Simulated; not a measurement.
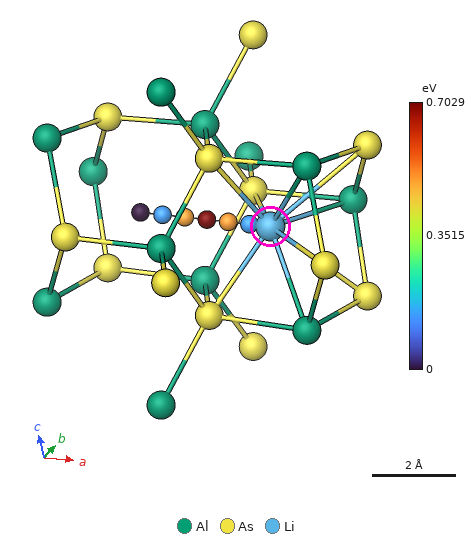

NEB run on a defect cell of composition LiAl6As6 (cell charge +1) (13 atoms in the cell). Images are numbered from 0 (start) to 6 (end). The start is drawn whole; smaller spheres mark the moving atoms (Li) in the later images, joined by lines and coloured by the energy of the image relative to the start. The picture is a ball-and-stick view of the atoms within 5.3 Å of the middle of the path, seen slightly off an axis. The moving atom is ringed, with any periodic copies. Bonds to atoms that aren't drawn are left out.

These are results of DFT PBE, scalar-relativistic, plane waves, PAW, not measurements.

The input:
```yaml
crystal:
  lattice:
    - [0.0, 0.0, -6.6411715278]
    - [0.0, 7.0003498244, 0.0]
    - [6.0624807833, -3.5001749122, 0.0]
  atoms:
    - { symbol: Al, position: [1.0039149351, 0.3501156184, 1.0000063167] }
    - { symbol: Al, position: [1.0039234127, 0.6498806115, 0.6498822359] }
    - { symbol: Al, position: [1.0039088402, 5.9697e-06, 0.3501094647] }
    - { symbol: Al, position: [0.4963511165, 0.3324586981, 0.3324585602] }
    - { symbol: Al, position: [0.4963370624, 0.667537441, 0.9999983047] }
    - { symbol: Al, position: [0.4963286069, -1.606e-06, 0.6675406407] }
    - { symbol: As, position: [0.6255623639, 0.3351977437, 0.9999958055] }
    - { symbol: As, position: [0.6255630153, 0.6647970013, 0.6647962359] }
    - { symbol: As, position: [0.6255572324, -3.5324e-06, 0.3352020147] }
    - { symbol: As, position: [0.123833009, 0.3220801536, 0.3220796226] }
    - { symbol: As, position: [0.1238149055, 0.6779201041, 1.0000016953] }
    - { symbol: As, position: [0.1238057855, 1.606e-06, 0.6779155687] }
    - { symbol: Li, position: [0.8042124048, -3.80489e-05, -4.65047e-05] }
total_charge: 1
basis:
  ecutwfc: 420
  xc_grid: 2
kpoints:
  mp_grid: { grid: [2, 3, 3], shift: [0.5, 0.0, 0.0] }
hamiltonian:
  xc: pbe
scf:
  occupations: { method: gaussian, width: 0.02 }
output:
  forces: true
neb:
  images: 5
  f_tol: 0.05
  max_iterations: 70
  order_check: false
  final_atoms:
    - { symbol: Al, position: [0.9963511165, 0.3324585602, 0.9999998621] }
    - { symbol: Al, position: [0.9963286069, 0.6675406407, 0.6675422467] }
    - { symbol: Al, position: [0.9963370624, -1.6953e-06, 0.3324608637] }
    - { symbol: Al, position: [0.5039088402, 0.3501094647, 0.350103495] }
    - { symbol: Al, position: [0.5039234127, 0.6498822359, 1.0000016243] }
    - { symbol: Al, position: [0.5039149351, 6.3167e-06, 0.6498906983] }
    - { symbol: As, position: [0.623833009, 0.3220796226, 0.9999994691] }
    - { symbol: As, position: [0.6238057855, 0.6779155687, 0.6779139627] }
    - { symbol: As, position: [0.6238149055, 1.6953e-06, 0.3220815912] }
    - { symbol: As, position: [0.1255572324, 0.3352020147, 0.3352055471] }
    - { symbol: As, position: [0.1255630153, 0.6647962359, 0.9999992346] }
    - { symbol: As, position: [0.1255623639, -4.1945e-06, 0.6647980617] }
    - { symbol: Li, position: [0.3042124048, -4.65047e-05, -8.4558e-06] }
```

Launched with:
```bash
dft run input.yaml --threads 4 --pin off --max-ram 8192MiB --backend cpu --events-out ev --progress --plain --runs-dir out
```

Describe the path and its energy.

Answer. The Li atom travels furthest, 3.32 Å from end to end, along −a, on a straight line. At the highest image its nearest neighbour (As) is 2.35 Å away, against 2.63 Å at the start, and the surrounding atoms stand up to 0.10 Å off the mean of their end positions. The barrier is about 0.70 eV in both directions, with image 3 at the top; the ends have the same energy. The band converged in 3 iterations. The largest component of the band force went from 1 to 0.033 eV/Å. The climbing image converged on the top of the path. Its curvatures weren't checked.

Limits of the set-up: the periodic images lie only 6.6 Å apart, so the values are limited by the cell's size; the cell is charged, on a uniform background, and energies carry no finite-size correction.

The run took 96 s on 4 threads of Arm Neoverse V2, on a shared host, peak memory 1.5 GiB.
